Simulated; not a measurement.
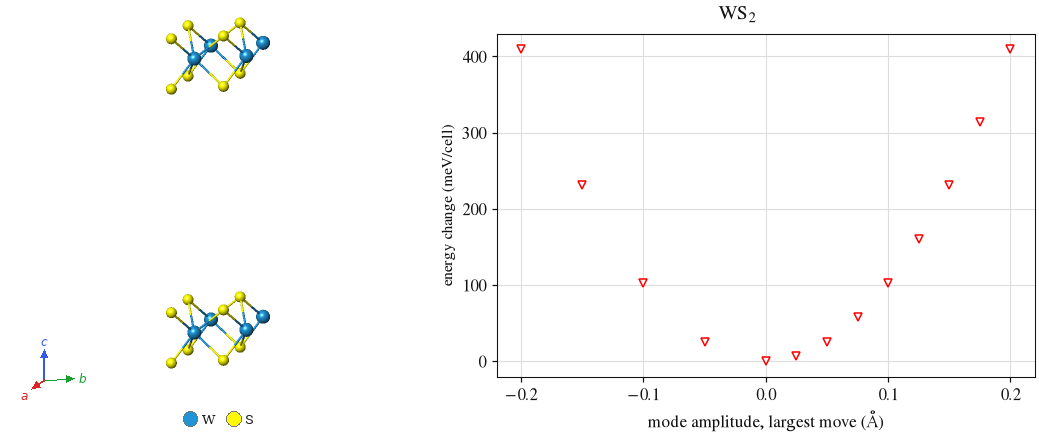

The plot gives the computed energy change against mode amplitude for WS₂, space group P-6m2 (No. 187). The slab (repeated in the plane, vacuum cut away) is drawn beside the plot.

The given structure:
```xyz
6
Lattice="3.1811 0.0000 0.0000 -1.5905 2.7549 0.0000 0.0000 0.0000 33.9015" Properties=species:S:1:pos:R:3 pbc="T T T"
W     0.0000    1.8366    0.0000
W     0.0000    1.8366   16.9507
S     1.5905    0.9183   15.3917
S     1.5905    0.9183   32.3424
S     1.5905    0.9183    1.5591
S     1.5905    0.9183   18.5098
```

Displacement pattern for amplitude 1 (x, y, z for each atom, in the order of the cell):
| atom | x | y | z |
| --- | --- | --- | --- |
| W1 | 0.00 | 0.00 | 0.00 |
| W2 | 0.00 | 0.00 | 0.00 |
| S3 | −0.71 | −0.71 | 0.00 |
| S4 | 0.00 | 0.00 | 0.00 |
| S5 | 0.00 | 0.00 | 0.00 |
| S6 | 0.71 | 0.71 | 0.00 |

Method: a normal mode of the cell frozen into a crystal at growing amplitude, by plane-wave density functional theory with PAW datasets, free energies less that of the undisturbed cell, pressure positive in compression; scalar-relativistic. Level: r2SCAN, no spin polarisation.

- wave cutoff: 500 eV
- k mesh: 12×12×1
- occupations: Gaussian
- smearing width: 0.05 eV
- k shift: (0, 0, 0) (mesh steps)
- start: relaxed

The points at mode amplitude −0.15, −0.05, 0.1 and 0.2 follow from computed ones by symmetry.

From this curve and the settings, what does the calculation give for the force along the mode, pressure and gap on the k mesh at the same points?

The force along the mode falls from 4.08 eV/Å at mode amplitude −0.200 Å to −4.08 eV/Å at 0.200 Å, and changes sign near 0.000 Å. The pressure goes from 0.496 GPa at mode amplitude −0.200 Å to 0.496 GPa at 0.200 Å, not monotonically, with a low of 0.001 GPa at 0.000 Å. The gap on the k mesh stays open and runs from 1.788 eV at mode amplitude −0.200 Å to 1.788 eV at 0.200 Å, with its largest value, 1.895 eV, at 0.000 Å.

| mode amplitude, largest move (Å) | force along the mode (eV/Å) | pressure (GPa) | gap on the k mesh (eV) |
| --- | --- | --- | --- |
| −0.200 | 4.08 | 0.496 | 1.788 |
| −0.150 | 3.07 | 0.280 | 1.833 |
| −0.100 | 2.05 | 0.126 | 1.867 |
| −0.050 | 1.03 | 0.032 | 1.888 |
| 0.000 | 0.00 | 0.001 | 1.895 |
| 0.025 | −0.51 | 0.009 | 1.893 |
| 0.050 | −1.03 | 0.032 | 1.888 |
| 0.075 | −1.54 | 0.071 | 1.879 |
| 0.100 | −2.05 | 0.126 | 1.867 |
| 0.125 | −2.56 | 0.195 | 1.852 |
| 0.150 | −3.07 | 0.280 | 1.833 |
| 0.175 | −3.57 | 0.381 | 1.812 |
| 0.200 | −4.08 | 0.496 | 1.788 |

Time and hardware: 9 of the runs behind this (r2SCAN single point; inputs of 6 atoms) took 11 to 37 s of wall time each (median 34 s), on 2 threads of Intel Xeon 6975P-C (Granite Rapids). Launch command: `dft run input.yaml --threads 2 --pin off --max-ram 5120MiB --backend cpu --events-out ev --progress --plain --runs-dir out`. The hosts were shared, and the program was a development build.
